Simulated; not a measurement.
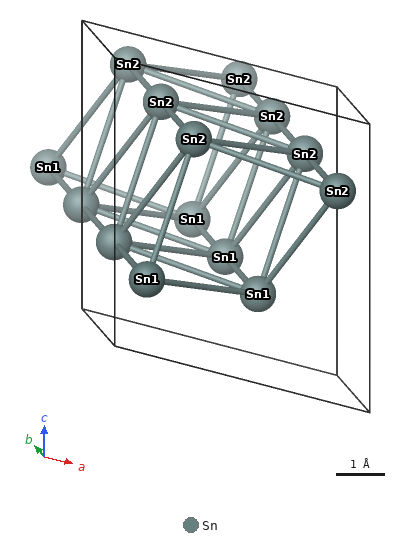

**Figure 1.** The input geometry of the first run (ball-and-stick view of the cell 2 times as large as that of the calculation, set on its symmetry axes, repeated 1 × 3 × 1, seen slightly off an axis; atoms are numbered from 1 in the order of the input).

**Two runs on Sn**

System: Sn (2 atoms in the cell).
Method of the first run: DFT PBEsol, scalar-relativistic, plane waves, PAW, no spin polarisation.

The structure was made by swapping elements on the sites of another compound; it need not be a known phase. Text and figures count atoms from 1; the logs count them from 0 in places.

**Input, the first run**
```yaml
crystal:
  lattice:
    - [2.8829337001, -1.5327934083, 0.0183564319]
    - [2.8829337001, 1.5327934083, 0.0183564319]
    - [-1.9702621354, 0.0, 5.9453455703]
  atoms:
    - { symbol: Sn, position: [0.1258227559, 0.1258227559, 0.2604749584] }
    - { symbol: Sn, position: [0.8741772441, 0.8741772441, 0.7395250416] }
basis:
  ecutwfc: 420
kpoints:
  mp_grid: { grid: [6, 6, 4] }
hamiltonian:
  xc: pbesol
scf:
  occupations: { method: gaussian, width: 0.1 }
output:
  forces: true
  stress: true
  eigenvalues: true
```

Command:
```bash
dft run input.yaml --threads 1 --pin off --max-ram 1331MiB --backend cpu --events-out ev --progress --plain --runs-dir out
```

Hardware: 1 thread of an x86-64 CPU, shared host.

**Output, shortened to warnings, some set-up lines, iterations and results (the first run)**
```
Basis set: ecut = 420 eV, 1027 PW (Γ), exchange–correlation on 48×48×90 points (8 copies of the dense FFT grid, shifted against one another)
Symmetry: 4 space group operations
k-points: 47 of 144
Initial density: superposition of atomic densities (neutral atoms: chi_scale 0, normalization atom), corrected by the library's trained network
[...]
SCF iter   1: F=—  HF=-11899.395199 eV  |F-HF|=—  |Δ(HF+E_count)|=         —  Δρ=3.05e-3  dr2=5.10e-3  ethr=1.77e-3  ⟨swp⟩=5.5  Hψ=4161  notcnv=0
SCF iter   2: F=—  HF=-11899.392444 eV  |F-HF|=—  |Δ(HF+E_count)|=   2.76e-3  Δρ=1.93e-3  dr2=2.35e-3  ethr=1.82e-5  ⟨swp⟩=1.4  Hψ=1246  notcnv=0
SCF iter   3: F=—  HF=-11899.391901 eV  |F-HF|=—  |Δ(HF+E_count)|=   5.43e-4  Δρ=8.45e-4  dr2=3.30e-4  ethr=8.40e-6  ⟨swp⟩=2.0  Hψ=1491  notcnv=0
SCF iter   4: F=—  HF=-11899.391754 eV  |F-HF|=—  |Δ(HF+E_count)|=   1.47e-4  Δρ=3.04e-4  dr2=9.90e-5  ethr=1.18e-6  ⟨swp⟩=2.0  Hψ=1491  notcnv=0
SCF iter   5: F=—  HF=-11899.391727 eV  |F-HF|=—  |Δ(HF+E_count)|=   2.71e-5  Δρ=2.04e-4  dr2=3.44e-5  ethr=3.53e-7  ⟨swp⟩=1.3  Hψ=851  notcnv=0
SCF iter   6: F=—  HF=-11899.391717 eV  |F-HF|=—  |Δ(HF+E_count)|=   1.02e-5  Δρ=7.54e-5  dr2=2.95e-6  ethr=1.23e-7  ⟨swp⟩=2.1  Hψ=1013  notcnv=0
SCF iter   7: F=—  HF=-11899.391716 eV  |F-HF|=—  |Δ(HF+E_count)|=   1.12e-6  Δρ=3.33e-5  dr2=3.87e-7  ethr=1.05e-8  ⟨swp⟩=3.0  Hψ=1503  notcnv=0
SCF iter   8: F=-11899.391716 eV  HF=-11899.391716 eV  |F-HF|=1.09e-8  |Δ(HF+E_count)|=   2.50e-7  Δρ=4.57e-6  dr2=8.93e-9  ethr=3.57e-10  ⟨swp⟩=6.7  Hψ=3952  notcnv=0
SCF 1 converged in 8 iterations: F = -11899.391716 eV  dr2 = 8.93e-9
SCF converged after 8 iterations
Free energy (F): -11899.391716 eV
Harris-Foulkes:  -11899.391716 eV  (|F-HF|=1.09e-8)
Internal energy: -11899.387494 eV  (E = F + TS)
E sigma→0 (E₀):  -11899.389605 eV
Entropy (-TS):   -0.004222 eV (-2.111 meV/atom)
Fermi energy:    11.293781 eV
--- Per-component energies (eV) ---
  E_band       = -153.128984
  E_kinetic    = 374.721973
  E_local      = -1649.381174  (includes V_loc(G=0)·N_el)
  E_nonlocal   = -61.531067
  E_hartree    = 1041.866087
  E_xc         = -760.018352
  E_vxc        = -195.552514  (∫ρ·V_xc dr)
  E_paw        = -8127.569228  (= ΣΔE_a)
  E_vpaw       = -705.124274  (= ΣTr[D̂ρ^β])
  E_aug_tail   = -0.000001  (compensation charges beyond the density's cutoff)
  E_ewald      = -2718.045412
  E_core_change = 0.569680  (= ΣΔE_core)
  E_smearing   = -0.004222  (= −TS)
  E_closure    = -0.000000  (closes the sum)
  Σ components = -11899.391716   (vs F -11899.391716, Δ=0.00e0)
--- Forces (eV/Å), atoms counted from 1 ---
  atom   1  Sn    -0.00414688     0.00000000    -0.21251054
  atom   2  Sn     0.00414688     0.00000000     0.21251054
  max |Σ_I F_I| component: 2.78e-17 eV/Å
--- Stress (GPa, compression-positive) ---
       -2.544783      -0.000000      -0.312011
       -0.000000       4.606850       0.000000
       -0.312011       0.000000       4.678232
  P = ⅓ Tr σ = 2.2468 GPa (22.468 kbar)
```

The second run used a changed input.

**The two runs side by side**

```csv
quantity,the first run,the second run
outcome,converged,converged
free energy per atom (eV),−5949.6959,−5949.7057
"energy per atom, smearing taken to zero (eV)",−5949.6948,−5949.7044
gap on the mesh (eV),0.00,0.00
pressure (GPa),2.25,1.87
largest force (eV/Å),0.213,0.024
SCF iterations,8,7
irreducible k-points,47,554
plane waves at Γ,1027,1027
wall time (shared host),4.6 s,50 s
```

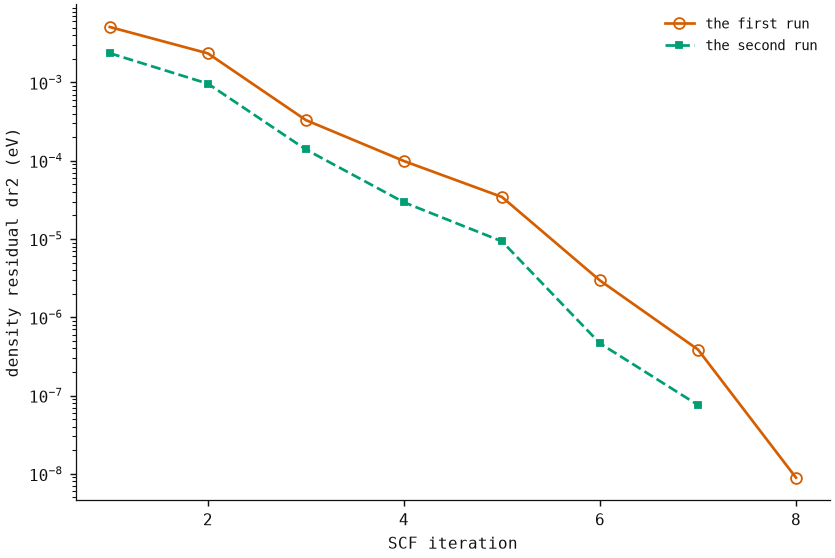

**Figure 2.** Convergence of the two runs: density residual dr2 against the SCF iteration. The first run takes 8 iterations in all, and the second run takes 7.

What was changed in the input?

The change (lines with − go, lines with + come):
```diff
-  mp_grid: { grid: [6, 6, 4] }
+  mp_grid: { grid: [16, 16, 8] }
+  populations: true
```

The free energy of the second run is 9.9 meV per atom lower, which measures how much it depends on this numerical setting. The pressure goes from 2.25 to 1.87 GPa. The largest force goes from 0.213 to 0.024 eV/Å. The SCF takes 7 iterations against 8. The irreducible k-points go from 47 to 554.

**Output, shortened to warnings, some set-up lines, iterations and results (the second run)**
```
Basis set: ecut = 420 eV, 1027 PW (Γ), exchange–correlation on 48×48×90 points (8 copies of the dense FFT grid, shifted against one another)
Symmetry: 4 space group operations
k-points: 554 of 2048
Initial density: superposition of atomic densities (neutral atoms: chi_scale 0, normalization atom), corrected by the library's trained network
[...]
SCF iter   1: F=—  HF=-11899.414306 eV  |F-HF|=—  |Δ(HF+E_count)|=         —  Δρ=2.67e-3  dr2=2.36e-3  ethr=1.77e-3  ⟨swp⟩=5.5  Hψ=49179  notcnv=0
SCF iter   2: F=—  HF=-11899.411839 eV  |F-HF|=—  |Δ(HF+E_count)|=   2.47e-3  Δρ=1.65e-3  dr2=9.64e-4  ethr=8.44e-6  ⟨swp⟩=1.4  Hψ=14896  notcnv=0
SCF iter   3: F=—  HF=-11899.411586 eV  |F-HF|=—  |Δ(HF+E_count)|=   2.53e-4  Δρ=6.61e-4  dr2=1.39e-4  ethr=3.44e-6  ⟨swp⟩=2.0  Hψ=17574  notcnv=0
SCF iter   4: F=—  HF=-11899.411488 eV  |F-HF|=—  |Δ(HF+E_count)|=   9.80e-5  Δρ=2.45e-4  dr2=2.94e-5  ethr=4.95e-7  ⟨swp⟩=2.0  Hψ=17577  notcnv=0
SCF iter   5: F=—  HF=-11899.411477 eV  |F-HF|=—  |Δ(HF+E_count)|=   1.09e-5  Δρ=1.38e-4  dr2=9.33e-6  ethr=1.05e-7  ⟨swp⟩=2.0  Hψ=17565  notcnv=0
SCF iter   6: F=—  HF=-11899.411473 eV  |F-HF|=—  |Δ(HF+E_count)|=   4.20e-6  Δρ=2.57e-5  dr2=4.64e-7  ethr=3.33e-8  ⟨swp⟩=2.0  Hψ=17208  notcnv=0
SCF iter   7: F=-11899.411473 eV  HF=-11899.411473 eV  |F-HF|=8.28e-8  |Δ(HF+E_count)|=   1.50e-7  Δρ=1.31e-5  dr2=7.57e-8  ethr=3.57e-10  ⟨swp⟩=6.7  Hψ=45890  notcnv=0
SCF 1 converged in 7 iterations: F = -11899.411473 eV  dr2 = 7.57e-8
SCF converged after 7 iterations
Free energy (F): -11899.411473 eV
Harris-Foulkes:  -11899.411473 eV  (|F-HF|=8.28e-8)
Internal energy: -11899.405940 eV  (E = F + TS)
E sigma→0 (E₀):  -11899.408706 eV
Entropy (-TS):   -0.005533 eV (-2.767 meV/atom)
Fermi energy:    11.156775 eV
--- Per-component energies (eV) ---
  E_band       = -153.379844
  E_kinetic    = 374.576581
  E_local      = -1649.049145  (includes V_loc(G=0)·N_el)
  E_nonlocal   = -61.511462
  E_hartree    = 1041.689843
  E_xc         = -759.915106
  E_vxc        = -195.432537  (∫ρ·V_xc dr)
  E_paw        = -8127.720917  (= ΣΔE_a)
  E_vpaw       = -705.357688  (= ΣTr[D̂ρ^β])
  E_aug_tail   = -0.000001  (compensation charges beyond the density's cutoff)
  E_ewald      = -2718.045412
  E_core_change = 0.569680  (= ΣΔE_core)
  E_smearing   = -0.005533  (= −TS)
  E_closure    = 0.000000  (closes the sum)
  Σ components = -11899.411473   (vs F -11899.411473, Δ=0.00e0)
--- Forces (eV/Å), atoms counted from 1 ---
  atom   1  Sn    -0.00779458     0.00000000    -0.02258336
  atom   2  Sn     0.00779458    -0.00000000     0.02258336
  max |Σ_I F_I| component: 0.00e0 eV/Å
--- Stress (GPa, compression-positive) ---
        1.070712      -0.000000      -0.672839
       -0.000000       4.909370      -0.000000
       -0.672839      -0.000000      -0.360455
  P = ⅓ Tr σ = 1.8732 GPa (18.732 kbar)
--- Löwdin populations: 2 sites ---
  site symbol       q [e]
     0     Sn     13.9594
     1     Sn     13.9594
  spilling = 0.002901 (of n_electrons = 28.000000)
```
